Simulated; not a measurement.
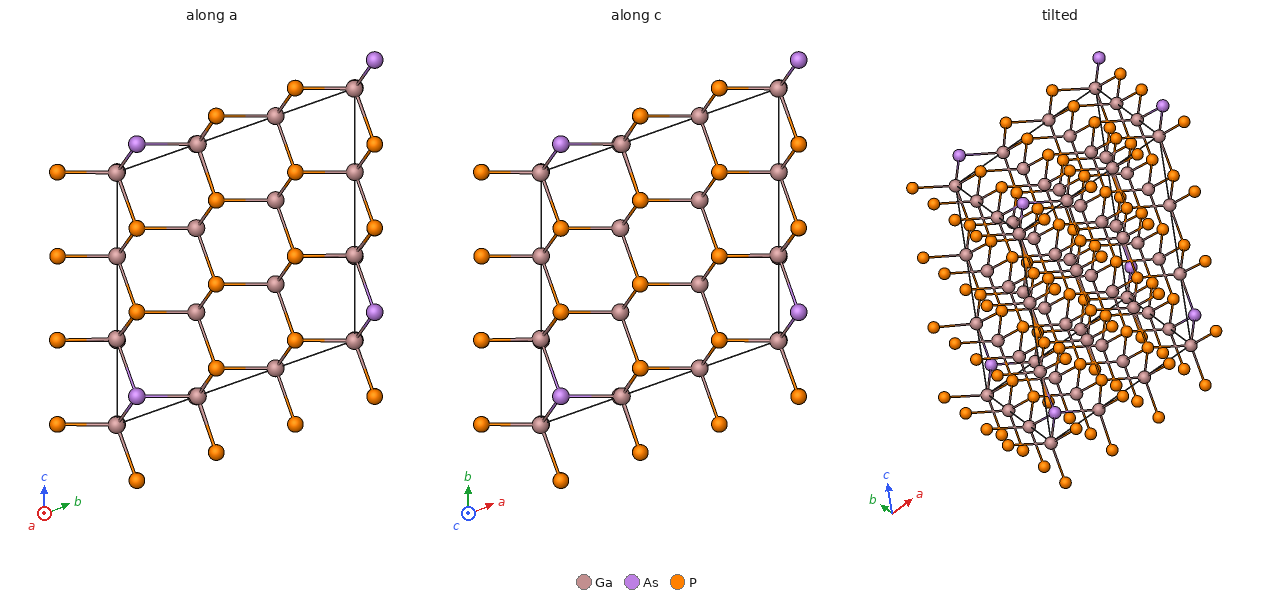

Crystal structure, ball-and-stick style, seen along the a axis, along the c axis and slightly off an axis. The edges of the simulation cell are marked. A few atoms beyond the faces are included.

Sticks mark As–Ga up to 3.05 Å, Ga–P up to 2.97 Å (cut-off distances).

The composition is Ga$_{27}$AsP$_{26}$.

What are the neighbours of As?

Answer. Each As has four Ga in a tetrahedral arrangement.

What are the neighbours of P?

Answer. Four Ga in a tetrahedral arrangement.

What kind of network do the bonds form?

Answer. The bonds build a three-dimensional framework.

The starting point was a structure as deposited in the Crystallography Open Database, repeated into a supercell with a point defect put in. The atoms were relaxed in a fixed cell with the program, DFT, PBE, plane-wave PAW, scalar-relativistic, frozen cores.

Cost: the run behind this (54 atoms in its input) needed 79 s of wall time on 4 threads of Intel Xeon 6975P-C (Granite Rapids), with a peak memory of 6.5 GiB. The host was shared, so the time is rough. The program was a development build.
